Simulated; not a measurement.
## Two runs on Ga2O3

System: Ga2O3 (C2/m, 10 atoms in the cell).
Method of run 1: DFT, r2SCAN, plane waves, PAW, no spin polarisation.

The structure derives from an entry of the Crystallography Open Database. The geometry comes from this level: PBE. Text and figures count atoms from 1; the logs count them from 0 in places.

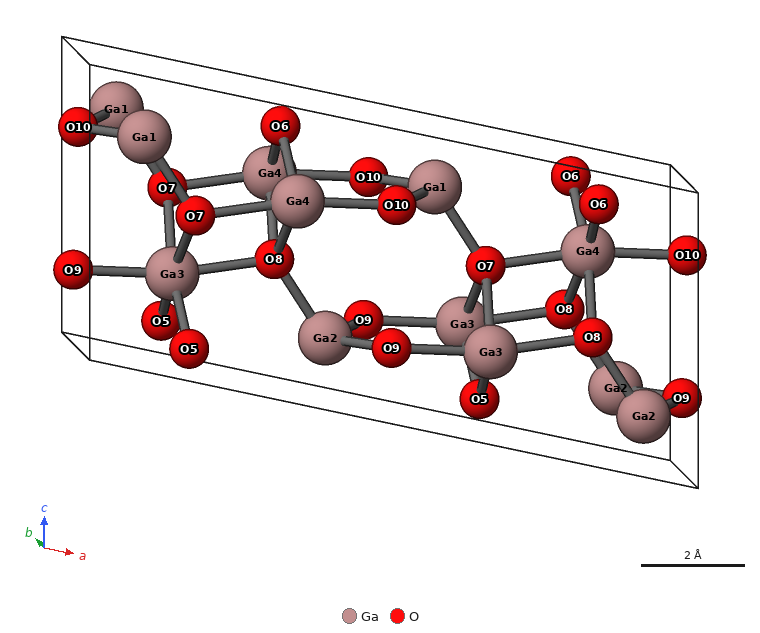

Figure 1. The input geometry (ball-and-stick view of the cell 2 times as large as that of the calculation, set on its symmetry axes, seen slightly off an axis; atoms are numbered from 1 in the order of the input).

Input file, run 1:
```yaml
crystal:
  lattice:
    - [6.226126564, -1.5417718872, 0.0112164256]
    - [6.226126564, 1.5417718872, 0.0112164256]
    - [-1.4026844127, 0.0, 5.7075296854]
  atoms:
    - { symbol: Ga, position: [0.0899373093, 0.0899373093, 0.7947196878] }
    - { symbol: Ga, position: [0.9100626907, 0.9100626907, 0.2052803122] }
    - { symbol: Ga, position: [0.6585045073, 0.6585045073, 0.3141213881] }
    - { symbol: Ga, position: [0.3414954927, 0.3414954927, 0.6858786119] }
    - { symbol: O, position: [0.1635405142, 0.1635405142, 0.1091761214] }
    - { symbol: O, position: [0.8364594858, 0.8364594858, 0.8908238786] }
    - { symbol: O, position: [0.1736928844, 0.1736928844, 0.5643127242] }
    - { symbol: O, position: [0.8263071156, 0.8263071156, 0.4356872758] }
    - { symbol: O, position: [0.4960120202, 0.4960120202, 0.2566442842] }
    - { symbol: O, position: [0.5039879798, 0.5039879798, 0.7433557158] }
kpoints:
  mp_grid: { grid: [8, 8, 4] }
hamiltonian:
  xc: r2scan
scf:
  occupations: { method: fermi_dirac, width: 0.02 }
relax:
  f_tol: 0.005
  cell: {}
```

Launched with:
```bash
dft run input.yaml --threads 8 --pin off --max-ram 20275MiB --backend cpu --events-out ev --progress --plain --runs-dir out
```

Hardware: 8 threads of Arm Neoverse V2, 24 GiB of memory available, shared host.

Output, shortened to warnings, some set-up lines, iterations and results (run 1):
```
Basis set: ecut = 500 eV, 2791 PW (Γ), FFT grids on a1−a2, a2, a3, exchange–correlation on 96×192×180 points (64 copies of the dense FFT grid, shifted against one another)
Symmetry: 4 space group operations
k-points: 78 of 256
Initial density: superposition of atomic densities (neutral atoms: chi_scale 0, normalization atom), corrected by the library's trained network
[...]
SCF iter   1: F=—  HF=-18577.578998 eV  |F-HF|=—  |Δ(HF+E_count)|=         —  Δρ=1.36e-2  dr2=9.14e-2  dr2_τ=3.56e-1  ethr=1.77e-3  ⟨swp⟩=6.2  Hψ=15491  notcnv=0  defer=12
SCF iter   2: F=—  HF=-18577.726111 eV  |F-HF|=—  |Δ(HF+E_count)|=   1.47e-1  Δρ=6.59e-3  dr2=2.57e-2  dr2_τ=1.06e-3  ethr=1.04e-4  ⟨swp⟩=3.0  Hψ=9158  notcnv=0  defer=312
SCF iter   3: F=—  HF=-18577.726005 eV  |F-HF|=—  |Δ(HF+E_count)|=   1.06e-4  Δρ=3.30e-3  dr2=4.12e-3  dr2_τ=4.40e-4  ethr=2.92e-5  ⟨swp⟩=3.0  Hψ=7524  notcnv=0  defer=156
SCF iter   4: F=—  HF=-18577.725313 eV  |F-HF|=—  |Δ(HF+E_count)|=   6.92e-4  Δρ=4.98e-4  dr2=1.97e-4  dr2_τ=6.11e-5  ethr=4.68e-6  ⟨swp⟩=2.0  Hψ=7332  notcnv=0  defer=156
SCF iter   5: F=—  HF=-18577.725378 eV  |F-HF|=—  |Δ(HF+E_count)|=   6.50e-5  Δρ=1.63e-4  dr2=1.61e-5  dr2_τ=2.10e-6  ethr=2.23e-7  ⟨swp⟩=2.1  Hψ=6092  notcnv=0  defer=156
[... 48 lines ...]
SCF iter   4: F=—  HF=-18577.842251 eV  |F-HF|=—  |Δ(HF+E_count)|=   7.29e-8  Δρ=2.86e-6  dr2=6.20e-9  dr2_τ=1.11e-9  ethr=6.76e-11  ⟨swp⟩=2.0  Hψ=7644  notcnv=0
SCF iter   5: F=—  HF=-18577.842251 eV  |F-HF|=—  |Δ(HF+E_count)|=   3.77e-9  Δρ=8.55e-7  dr2=5.19e-10  dr2_τ=4.20e-11  ethr=7.05e-12  ⟨swp⟩=2.0  Hψ=7002  notcnv=0
SCF iter   6: F=-18577.842251 eV  HF=-18577.842251 eV  |F-HF|=7.28e-12  |Δ(HF+E_count)|=   1.49e-9  Δρ=3.47e-7  dr2=4.26e-11  dr2_τ=6.66e-12  ethr=1.00e-12  ⟨swp⟩=4.9  …
SCF 7 converged in 6 iterations: F = -18577.842251 eV  dr2 = 4.26e-11
relax step   7: F+E_penalty+E_count = -18577.84225088 eV  Δ(F+E_penalty+E_count) = +3.626e-3 eV  max|allowed force component| = 1.431e-3 eV/Å  Δτ_max = 0.0000 Å  P = +0.012 …
basis re-selected at this cell: Δ(F+E_penalty+E_count) = +3.626e-3 eV, ΔP = +0.013 GPa vs the last step (what re-selecting the basis moved, of the pressure what is left beyond the Pulay correction that the steps carried, after the strain that the cell walked since its last selection, with what the …
SCF converged after 6 iterations
Free energy (F): -18577.842251 eV
Harris-Foulkes:  -18577.842251 eV  (|F-HF|=7.28e-12)
Internal energy: -18577.842251 eV  (E = F + TS)
E sigma→0 (E₀):  -18577.842251 eV
Fermi energy:    9.227768 eV
--- Per-component energies (eV) ---
  E_band       = -158.463729
  E_kinetic    = 1524.544191
  E_local      = -9128.841104  (includes V_loc(G=0)·N_el)
  E_nonlocal   = 2029.603554
  E_hartree    = 4109.967681
  E_xc         = -683.891611
  E_vxc        = -863.122004  (∫ρ·V_xc dr)
  E_paw        = -9017.163137  (= ΣΔE_a)
  E_vpaw       = -1992.308336  (= ΣTr[D̂ρ^β])
  E_aug_tail   = 0.005969  (compensation charges beyond the density's cutoff)
  E_vtau       = 51.718681  (kinetic-family band-sum trace: ∫τ·v_τ [+ j·A + Jᵃ·Aᵃ] dr)
  E_ewald      = -7409.263867
  E_core_change = -2.803925  (= ΣΔE_core)
  E_smearing   = -0.000000  (= −TS)
  E_closure    = 0.000000  (closes the sum)
  Σ components = -18577.842251   (vs F -18577.842251, Δ=0.00e0)
--- Forces (eV/Å), atoms counted from 1 ---
  atom   1  Ga    -0.00028215     0.00000000    -0.00046609
  atom   2  Ga     0.00028215    -0.00000000     0.00046609
  atom   3  Ga    -0.00108227     0.00000000     0.00103015
  atom   4  Ga     0.00108227    -0.00000000    -0.00103015
  atom   5  O      0.00084899    -0.00000000     0.00103280
  atom   6  O     -0.00084899     0.00000000    -0.00103280
  atom   7  O      0.00011171     0.00000000    -0.00143095
  atom   8  O     -0.00011171    -0.00000000     0.00143095
  atom   9  O      0.00026700     0.00000000    -0.00011664
  atom  10  O     -0.00026700    -0.00000000     0.00011664
  max |Σ_I F_I| component: 2.17e-19 eV/Å
--- Stress (GPa, compression-positive) ---
        0.019008       0.000000       0.002133
        0.000000       0.008796      -0.000000
        0.002139      -0.000000       0.009617
  P = ⅓ Tr σ = 0.0125 GPa (0.125 kbar)
--- Relaxed structure (6 steps of the walk, 6 accepted, 1 SCFs on fresh bases) ---
[...]
```

Run 2 used a changed input.

The two runs side by side:

```csv
quantity,run 1,run 2
outcome,converged,converged
free energy per atom (eV),−1857.7842,−1834.1827
pressure (GPa),0.01,−0.02
volume per atom (Å³),10.50,10.56
largest force (eV/Å),0.001,0.002
SCF iterations,44,54
irreducible k-points,78,78
wall time (shared host),39 s,21 s
```

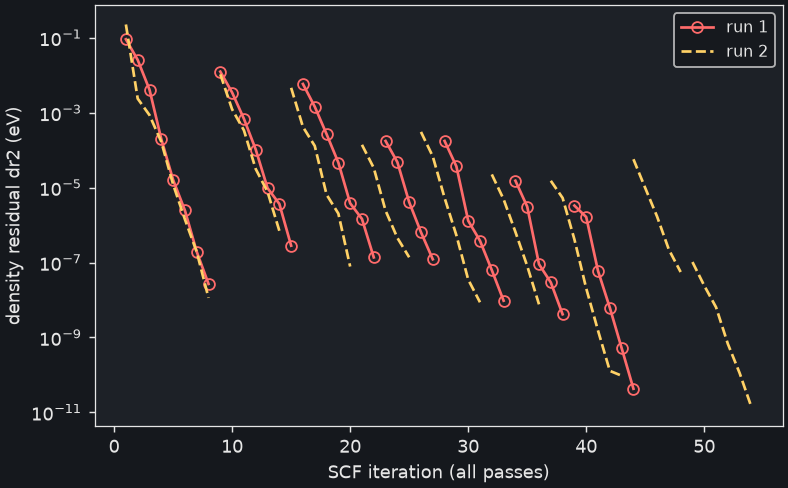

Figure 2. Convergence of the two runs: density residual dr2 against the SCF iteration. A break in a curve parts two SCF passes. Run 1 takes 44 iterations in all, and run 2 takes 54.

Which change of the input explains these differences?

The change (lines with − go, lines with + come):
```diff
-  xc: r2scan
+  xc: pbesol
```

The total energies belong to different methods, so their difference says nothing on which is more stable or more accurate. The volume per atom goes from 10.50 to 10.56 Å³. The functional changes from r2SCAN to PBEsol. The SCF takes 54 iterations over all geometry steps against 44. The default cutoff goes from 500 to 420 eV with the change. On the same kind of shared host run 2 took about 0.54 times as long.

Output, shortened to warnings, some set-up lines, iterations and results (run 2):
```
Basis set: ecut = 420 eV, 2141 PW (Γ), FFT grids on a1−a2, a2, a3, exchange–correlation on 48×90×80 points (8 copies of the dense FFT grid, shifted against one another)
Symmetry: 4 space group operations
k-points: 78 of 256
Initial density: superposition of atomic densities (neutral atoms: chi_scale 0, normalization atom), corrected by the library's trained network
[...]
SCF iter   1: F=—  HF=-18341.810779 eV  |F-HF|=—  |Δ(HF+E_count)|=         —  Δρ=1.62e-2  dr2=2.27e-1  ethr=1.77e-3  ⟨swp⟩=6.3  Hψ=15477  notcnv=0  defer=9
SCF iter   2: F=—  HF=-18341.746085 eV  |F-HF|=—  |Δ(HF+E_count)|=   6.47e-2  Δρ=2.07e-3  dr2=2.38e-3  ethr=2.57e-4  ⟨swp⟩=2.0  Hψ=6459  notcnv=0  defer=318
SCF iter   3: F=—  HF=-18341.746269 eV  |F-HF|=—  |Δ(HF+E_count)|=   1.84e-4  Δρ=1.09e-3  dr2=8.63e-4  ethr=2.71e-6  ⟨swp⟩=2.7  Hψ=7492  notcnv=0  defer=318
SCF iter   4: F=—  HF=-18341.746476 eV  |F-HF|=—  |Δ(HF+E_count)|=   2.07e-4  Δρ=4.29e-4  dr2=1.67e-4  ethr=9.80e-7  ⟨swp⟩=2.6  Hψ=7680  notcnv=0  defer=318
SCF iter   5: F=—  HF=-18341.746424 eV  |F-HF|=—  |Δ(HF+E_count)|=   5.15e-5  Δρ=1.10e-4  dr2=1.22e-5  ethr=1.90e-7  ⟨swp⟩=2.0  Hψ=6857  notcnv=0  defer=318
[... 62 lines ...]
SCF iter   4: F=—  HF=-18341.827204 eV  |F-HF|=—  |Δ(HF+E_count)|=   4.60e-9  Δρ=9.22e-7  dr2=6.71e-10  ethr=7.25e-12  ⟨swp⟩=3.0  Hψ=7644  notcnv=0
SCF iter   5: F=—  HF=-18341.827204 eV  |F-HF|=—  |Δ(HF+E_count)|=  5.46e-11  Δρ=3.31e-7  dr2=1.11e-10  ethr=1.00e-12  ⟨swp⟩=2.0  Hψ=7150  notcnv=0
SCF iter   6: F=-18341.827204 eV  HF=-18341.827204 eV  |F-HF|=7.28e-12  |Δ(HF+E_count)|=  5.46e-11  Δρ=1.18e-7  dr2=1.37e-11  ethr=1.00e-12  ⟨swp⟩=4.0  Hψ=12632  notcnv=0
SCF 9 converged in 6 iterations: F = -18341.827204 eV  dr2 = 1.37e-11
relax step   9: F+E_penalty+E_count = -18341.82720402 eV  Δ(F+E_penalty+E_count) = +7.273e-4 eV  max|allowed force component| = 1.493e-3 eV/Å  Δτ_max = 0.0000 Å  P = -0.018 …
basis re-selected at this cell: Δ(F+E_penalty+E_count) = +7.273e-4 eV, ΔP = -0.006 GPa vs the last step (what re-selecting the basis moved, of the pressure what is left beyond the Pulay correction that the steps carried, after the strain that the cell walked since its last selection, with what the …
SCF converged after 6 iterations
Free energy (F): -18341.827204 eV
Harris-Foulkes:  -18341.827204 eV  (|F-HF|=7.28e-12)
Internal energy: -18341.827204 eV  (E = F + TS)
E sigma→0 (E₀):  -18341.827204 eV
Fermi energy:    9.070312 eV
--- Per-component energies (eV) ---
  E_band       = -114.726578
  E_kinetic    = 1515.405040
  E_local      = -9119.836291  (includes V_loc(G=0)·N_el)
  E_nonlocal   = 2026.547173
  E_hartree    = 4085.250409
  E_xc         = -704.526808
  E_vxc        = -786.360946  (∫ρ·V_xc dr)
  E_paw        = -8749.004002  (= ΣΔE_a)
  E_vpaw       = -1920.996395  (= ΣTr[D̂ρ^β])
  E_aug_tail   = 0.014236  (compensation charges beyond the density's cutoff)
  E_ewald      = -7399.340601
  E_core_change = 3.663639  (= ΣΔE_core)
  E_smearing   = -0.000000  (= −TS)
  E_closure    = 0.000000  (closes the sum)
  Σ components = -18341.827204   (vs F -18341.827204, Δ=0.00e0)
--- Forces (eV/Å), atoms counted from 1 ---
  atom   1  Ga     0.00069846     0.00000000     0.00149335
  atom   2  Ga    -0.00069846    -0.00000000    -0.00149335
  atom   3  Ga     0.00015913     0.00000000    -0.00087236
  atom   4  Ga    -0.00015913    -0.00000000     0.00087236
  atom   5  O     -0.00047266    -0.00000000    -0.00087514
  atom   6  O      0.00047266     0.00000000     0.00087514
  atom   7  O     -0.00102851     0.00000000     0.00014666
  atom   8  O      0.00102851    -0.00000000    -0.00014666
  atom   9  O     -0.00095707     0.00000000    -0.00052381
  atom  10  O      0.00095707    -0.00000000     0.00052381
  max |Σ_I F_I| component: 1.08e-19 eV/Å
--- Stress (GPa, compression-positive) ---
       -0.012196       0.000000       0.004322
        0.000000      -0.013197      -0.000000
        0.004322      -0.000000      -0.028249
  P = ⅓ Tr σ = -0.0179 GPa (-0.179 kbar)
--- Relaxed structure (7 steps of the walk, 7 accepted, 2 SCFs on fresh bases) ---
  F+E_penalty+E_count = -18341.82720402 eV   max|allowed force component| = 1.493e-3 eV/Å   (the final SCF, on the basis selected at the relaxed cell)
[...]
```
